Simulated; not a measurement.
# InSb: a changed input and its effect

System: InSb (F-43m, 2 atoms in the cell).
Method of run A: DFT, r2SCAN, PAW with the program's default frozen-core files, scalar-relativistic; relaxation of cell and atoms, no spin polarisation.

The structure derives from an entry of the Crystallography Open Database. Text and figures count atoms from 1; the logs count them from 0 in places.

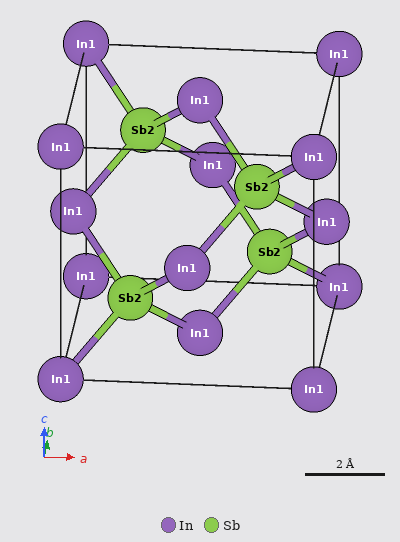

Fig. 1: The starting structure (ball-and-stick view of the cell 4 times as large as that of the calculation, set on its symmetry axes, seen at an oblique angle; atoms are numbered from 1 in the order of the input).

**Input file, run A**
```yaml
crystal:
  lattice:
    - [0.0, 3.2391, 3.2391]
    - [3.2391, 0.0, 3.2391]
    - [3.2391, 3.2391, 0.0]
  atoms:
    - { symbol: In, position: [0.0, 0.0, 0.0] }
    - { symbol: Sb, position: [0.75, 0.75, 0.75] }
kpoints:
  mp_grid: { grid: [12, 12, 12] }
scf:
  occupations: { method: fermi_dirac, width: 0.05 }
hamiltonian:
  xc: r2scan
  pseudopotentials: { kind: paw }
relax:
  f_tol: 0.002
  max_steps: 80
  cell: {}
output:
  forces: true
  stress: true
  write_density: true
  write_potential: true
  elf: true
  volumetric_format: npy
```

Launched with:
```bash
dft run input.yaml --threads 1 --pin off --max-ram 2560MiB --backend cpu --events-out ev --progress --plain --runs-dir out
```

Hardware: 1 thread of Arm Neoverse V1, 24 GiB of memory available, shared host.

**Output, shortened to warnings, some set-up lines, iterations and results (run A)**
```
Basis set: ecut = 500 eV, 1759 PW (Γ), exchange–correlation on 144×144×144 points (64 copies of the dense FFT grid, shifted against one another)
Symmetry: 24 space group operations
k-points: 72 of 1728 (time reversal used)
Initial density: superposition of atomic densities (neutral atoms: chi_scale 0, normalization atom), corrected by the library's trained network
[...]
SCF iter   1: F=—  HF=-12111.422120 eV  |F-HF|=—  |Δ(HF+E_count)|=         —  Δρ=6.03e-3  dr2=1.53e-2  dr2_τ=7.05e-3  ethr=1.77e-3  ⟨swp⟩=6.0  Hψ=7246  notcnv=0
SCF iter   2: F=—  HF=-12111.428998 eV  |F-HF|=—  |Δ(HF+E_count)|=   6.88e-3  Δρ=1.81e-3  dr2=1.50e-3  dr2_τ=6.15e-5  ethr=5.47e-5  ⟨swp⟩=2.1  Hψ=2816  notcnv=0
SCF iter   3: F=—  HF=-12111.429310 eV  |F-HF|=—  |Δ(HF+E_count)|=   3.12e-4  Δρ=8.73e-4  dr2=2.59e-4  dr2_τ=6.73e-6  ethr=5.34e-6  ⟨swp⟩=2.5  Hψ=1895  notcnv=0
SCF iter   4: F=—  HF=-12111.429383 eV  |F-HF|=—  |Δ(HF+E_count)|=   7.36e-5  Δρ=1.05e-4  dr2=4.86e-6  dr2_τ=1.35e-7  ethr=9.25e-7  ⟨swp⟩=2.9  Hψ=2039  notcnv=0
SCF iter   5: F=—  HF=-12111.429383 eV  |F-HF|=—  |Δ(HF+E_count)|=   2.96e-8  Δρ=1.86e-5  dr2=1.74e-7  dr2_τ=6.26e-9  ethr=1.74e-8  ⟨swp⟩=2.0  Hψ=2300  notcnv=0
[... 28 lines ...]
SCF iter   3: F=—  HF=-12111.442111 eV  |F-HF|=—  |Δ(HF+E_count)|=   7.35e-8  Δρ=3.95e-6  dr2=2.90e-9  dr2_τ=9.18e-10  ethr=7.22e-11  ⟨swp⟩=2.2  Hψ=1868  notcnv=0
SCF iter   4: F=—  HF=-12111.442111 eV  |F-HF|=—  |Δ(HF+E_count)|=   8.57e-9  Δρ=6.25e-7  dr2=1.01e-10  dr2_τ=3.00e-11  ethr=1.03e-11  ⟨swp⟩=2.0  Hψ=1945  notcnv=0
SCF iter   5: F=-12111.442111 eV  HF=-12111.442111 eV  |F-HF|=7.28e-12  |Δ(HF+E_count)|=  2.76e-10  Δρ=1.25e-7  dr2=4.56e-12  dr2_τ=1.18e-12  ethr=1.00e-12  ⟨swp⟩=7.5  …
SCF 5 converged in 5 iterations: F = -12111.442111 eV  dr2 = 4.56e-12
relax step   5: F+E_penalty+E_count = -12111.44211063 eV  Δ(F+E_penalty+E_count) = -1.691e-4 eV  max|allowed force component| = 4.510e-17 eV/Å  Δτ_max = 0.0000 Å  P = +0.007 …
basis re-selected at this cell: Δ(F+E_penalty+E_count) = -1.691e-4 eV, ΔP = +0.004 GPa vs the last step (what re-selecting the basis moved, of the pressure what is left beyond the Pulay correction that the steps carried, after the strain that the cell walked since its last selection, with what the …
SCF converged after 5 iterations
Free energy (F): -12111.442111 eV
Harris-Foulkes:  -12111.442111 eV  (|F-HF|=7.28e-12)
Internal energy: -12111.441875 eV  (E = F + TS)
E sigma→0 (E₀):  -12111.441993 eV
Entropy (-TS):   -0.000236 eV (-0.118 meV/atom)
Fermi energy:    6.848680 eV
--- Per-component energies (eV) ---
  E_band       = -289.654862
  E_kinetic    = 448.900251
  E_local      = -3247.549076  (includes V_loc(G=0)·N_el)
  E_nonlocal   = 731.390195
  E_hartree    = 1396.990995
  E_xc         = -327.598196
  E_vxc        = -208.596951  (∫ρ·V_xc dr)
  E_paw        = -8787.710552  (= ΣΔE_a)
  E_vpaw       = -822.140465  (= ΣTr[D̂ρ^β])
  E_aug_tail   = 0.000007  (compensation charges beyond the density's cutoff)
  E_vtau       = 14.359226  (kinetic-family band-sum trace: ∫τ·v_τ [+ j·A + Jᵃ·Aᵃ] dr)
  E_ewald      = -2327.337082
  E_core_change = 1.471583  (= ΣΔE_core)
  E_smearing   = -0.000236  (= −TS)
  E_closure    = 0.000000  (closes the sum)
  Σ components = -12111.442111   (vs F -12111.442111, Δ=0.00e0)
--- Forces (eV/Å), atoms counted from 1 ---
  atom   1  In    -0.00000000     0.00000000     0.00000000
  atom   2  Sb     0.00000000    -0.00000000    -0.00000000
  max |Σ_I F_I| component: 1.85e-17 eV/Å
--- Stress (GPa, compression-positive) ---
        0.006978       0.000000       0.000000
       -0.000000       0.006978       0.000000
        0.000000       0.000000       0.006978
  P = ⅓ Tr σ = 0.0070 GPa (0.070 kbar)
--- Relaxed structure (4 steps of the walk, 4 accepted, 1 SCFs on fresh bases) ---
  F+E_penalty+E_count = -12111.44211063 eV   max|allowed force component| = 4.510e-17 eV/Å   (the final SCF, on the basis selected at the relaxed cell)
  cell:  # Å, volume = 70.4430 Å³
    - [1.6114114054032303e-33, 3.277951742142147, 3.277951742142147]
    - [3.277951742142147, 1.512051650761766e-32, 3.277951742142147]
    - [3.277951742142147, 3.277951742142147, 1.2579199706210985e-32]
  atoms:
    - { symbol: In, position: [2.63352928653488e-33, -3.049740876504645e-33, -2.8763193806839092e-33] }
[...]
```

For run B the input was changed thus:
```diff
-  occupations: { method: fermi_dirac, width: 0.05 }
+  occupations: { method: tetrahedron }
+  eigensolver: { kind: davidson }
-  write_density: true
-  write_potential: true
-  elf: true
-  volumetric_format: npy
+basis:
+  precision: f64
```

What does this change do to the results?

The free energy of run B is 0.08 meV per atom higher, which measures how much it depends on this numerical setting. The SCF takes 44 iterations over all geometry steps against 28. On the same kind of shared host run B took about 1.6 times as long.

**Output, shortened to warnings, some set-up lines, iterations and results (run B)**
```
Warning: relax: with tetrahedron occupations the Hellmann–Feynman forces and the energy need not agree along the walk (scf.occupations.method in the input reference, under Limitations); prefer a smearing scheme for the relaxation and re-run the relaxed geometry with tetrahedron occupations for the final energies/DOS
Warning: output.forces, output.stress, relax.cell or npt_langevin: where a Kohn–Sham band that disperses or a degenerate level is filled in part under the method tetrahedron, the forces or the stress that this run publishes need not agree with its energy (scf.occupations.method in the input reference, under Limitations); prefer a smearing scheme for the forces or the stress
Basis set: ecut = 500 eV, 1759 PW (Γ), exchange–correlation on 144×144×144 points (64 copies of the dense FFT grid, shifted against one another)
Symmetry: 24 space group operations
k-points: 72 of 1728 (time reversal used)
Initial density: superposition of atomic densities (neutral atoms: chi_scale 0, normalization atom), corrected by the library's trained network
[...]
SCF iter   1: F=—  HF=-12111.420709 eV  |F-HF|=—  |Δ(HF+E_count)|=         —  Δρ=5.89e-3  dr2=1.52e-2  dr2_τ=7.02e-3  ethr=1.77e-3  ⟨swp⟩=8.0  Hψ=6081  notcnv=0
SCF iter   2: F=—  HF=-12111.428999 eV  |F-HF|=—  |Δ(HF+E_count)|=   8.29e-3  Δρ=2.03e-3  dr2=1.78e-3  dr2_τ=5.74e-5  ethr=5.44e-5  ⟨swp⟩=4.1  Hψ=3935  notcnv=0  defer=7
SCF iter   3: F=—  HF=-12111.429264 eV  |F-HF|=—  |Δ(HF+E_count)|=   2.65e-4  Δρ=8.73e-4  dr2=2.79e-4  dr2_τ=5.15e-6  ethr=6.35e-6  ⟨swp⟩=3.0  Hψ=3445  notcnv=0
SCF iter   4: F=—  HF=-12111.429357 eV  |F-HF|=—  |Δ(HF+E_count)|=   9.30e-5  Δρ=1.54e-4  dr2=7.24e-6  dr2_τ=6.26e-7  ethr=2.65e-8  ⟨swp⟩=3.9  Hψ=7637  notcnv=0  defer=1
SCF iter   5: F=—  HF=-12111.429359 eV  |F-HF|=—  |Δ(HF+E_count)|=   1.87e-6  Δρ=3.16e-5  dr2=3.15e-7  dr2_τ=1.22e-8  ethr=2.58e-8  ⟨swp⟩=3.0  Hψ=3515  notcnv=0
[... 44 lines ...]
SCF iter   4: F=—  HF=-12111.441959 eV  |F-HF|=—  |Δ(HF+E_count)|=   5.50e-9  Δρ=7.11e-7  dr2=1.20e-10  dr2_τ=9.31e-11  ethr=1.00e-12  ⟨swp⟩=3.1  Hψ=6970  notcnv=0
SCF iter   5: F=—  HF=-12111.441959 eV  |F-HF|=—  |Δ(HF+E_count)|=  1.35e-10  Δρ=3.07e-7  dr2=2.40e-11  dr2_τ=5.98e-12  ethr=1.00e-12  ⟨swp⟩=2.3  Hψ=2909  notcnv=0
SCF iter   6: F=-12111.441959 eV  HF=-12111.441959 eV  |F-HF|=3.64e-12  |Δ(HF+E_count)|=  5.46e-12  Δρ=3.58e-8  dr2=3.18e-13  dr2_τ=5.81e-14  ethr=1.00e-12  ⟨swp⟩=2.0  …
SCF 5 converged in 6 iterations: F = -12111.441959 eV  dr2 = 3.18e-13
relax step   5: F+E_penalty+E_count = -12111.44195941 eV  Δ(F+E_penalty+E_count) = -1.673e-4 eV  max|allowed force component| = 3.816e-17 eV/Å  Δτ_max = 0.0000 Å  P = +0.009 …
basis re-selected at this cell: Δ(F+E_penalty+E_count) = -1.673e-4 eV, ΔP = +0.004 GPa vs the last step (what re-selecting the basis moved, of the pressure what is left beyond the Pulay correction that the steps carried, after the strain that the cell walked since its last selection, with what the …
SCF converged after 6 iterations
Stability not checked: this state was not tested for a lower state beside it, because cold or Methfessel-Paxton smearing, or corrected tetrahedra, fill the levels in a way that the test cannot read (fill_not_monotonic; see scf.lower_state_search)
Free energy (F): -12111.441959 eV
Harris-Foulkes:  -12111.441959 eV  (|F-HF|=3.64e-12)
Internal energy: -12111.441959 eV  (E = F + TS)
E sigma→0 (E₀):  -12111.441959 eV
Fermi energy:    6.750278 eV
--- Per-component energies (eV) ---
  E_band       = -289.556166
  E_kinetic    = 448.909051
  E_local      = -3247.112861  (includes V_loc(G=0)·N_el)
  E_nonlocal   = 731.398863
  E_hartree    = 1396.826593
  E_xc         = -327.597353
  E_vxc        = -208.594915  (∫ρ·V_xc dr)
  E_paw        = -8787.726647  (= ΣΔE_a)
  E_vpaw       = -822.167420  (= ΣTr[D̂ρ^β])
  E_aug_tail   = 0.000007  (compensation charges beyond the density's cutoff)
  E_vtau       = 14.357935  (kinetic-family band-sum trace: ∫τ·v_τ [+ j·A + Jᵃ·Aᵃ] dr)
  E_ewald      = -2327.611196
  E_core_change = 1.471583  (= ΣΔE_core)
  E_smearing   = -0.000000  (= −TS)
  E_closure    = 0.000000  (closes the sum)
  Σ components = -12111.441959   (vs F -12111.441959, Δ=0.00e0)
--- Forces (eV/Å), atoms counted from 1 ---
  atom   1  In    -0.00000000    -0.00000000     0.00000000
  atom   2  Sb     0.00000000    -0.00000000    -0.00000000
  max |Σ_I F_I| component: 3.01e-17 eV/Å
--- Stress (GPa, compression-positive) ---
        0.009050      -0.000000       0.000000
       -0.000000       0.009050       0.000000
       -0.000000       0.000000       0.009050
  P = ⅓ Tr σ = 0.0091 GPa (0.091 kbar)
--- Relaxed structure (4 steps of the walk, 4 accepted, 1 SCFs on fresh bases) ---
  F+E_penalty+E_count = -12111.44195941 eV   max|allowed force component| = 3.816e-17 eV/Å   (the final SCF, on the basis selected at the relaxed cell)
  cell:  # Å, volume = 70.4181 Å³
    - [-8.789516756744894e-34, 3.277565710686566, 3.277565710686566]
[...]
```

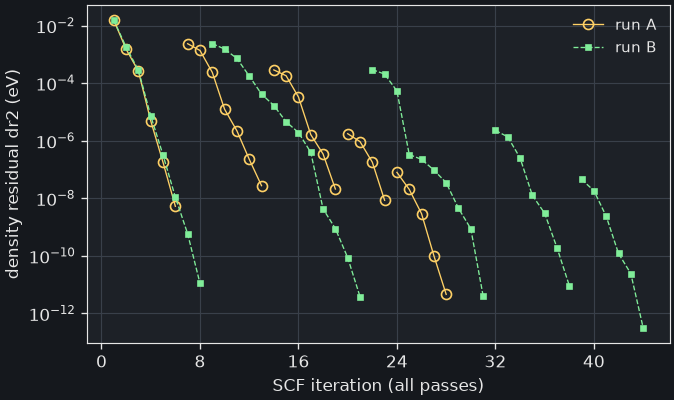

Fig. 2: Convergence of the two runs: density residual dr2 against the SCF iteration. A break in a curve parts two SCF passes. Run A takes 28 iterations in all, and run B takes 44.

**The two runs side by side**

| quantity | run A | run B |
| --- | --- | --- |
| outcome | converged | converged |
| free energy per atom (eV) | −6055.7211 | −6055.7210 |
| pressure (GPa) | 0.01 | 0.01 |
| volume per atom (Å³) | 35.22 | 35.21 |
| largest force (eV/Å) | 0.000 | 0.000 |
| SCF iterations | 28 | 44 |
| irreducible k-points | 72 | 72 |
| gap on the mesh (eV) | – | 0.03 |
| wall time (shared host) | 1.8 min | 2.9 min |

For run B: Warnings: forces and stress from tetrahedron occupations may miss the slope of the energy.
